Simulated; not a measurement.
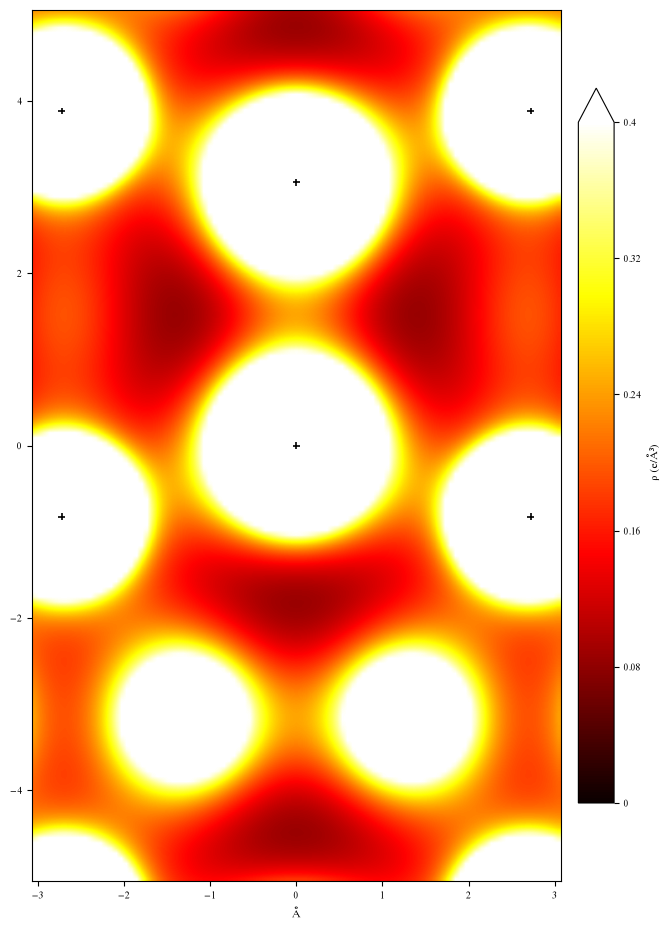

The valence electron density on a plane through atoms (crosses mark nuclei in the plane).

Computed with Kohn-Sham DFT of a periodic cell, PBEsol, spin-orbit coupling, built-in PAW.

Candidates:
A. MnSn₂, a = 5.44 Å, b = 5.44 Å, c = 5.44 Å, α = 104.52°, β = 104.52°, γ = 119.91°. Space group I4/mcm; computed pressure about −5 GPa in this cell.
B. InPt₃, a = 3.99 Å, b = 3.99 Å, c = 3.99 Å, α = 90.00°, β = 90.00°, γ = 90.00°. Space group Pm-3m.

> Which system is this?

Candidate A: MnSn₂ on the (110) plane of the calculation cell, which holds Sn and Mn. Mn–Sn (2.84 Å): the density is about 0.26 e/Å³ at the midpoint. Sn–Sn (3.06 Å): ρ at the midpoint is about 0.24 e/Å³.

Run times: of two timed runs behind this (PBEsol band structure with spin-orbit coupling), the shorter took 42 s of wall time and the longer 4.8 min, on 2 threads of AMD EPYC 7R43 (Zen 3). Shared hosts; development build.
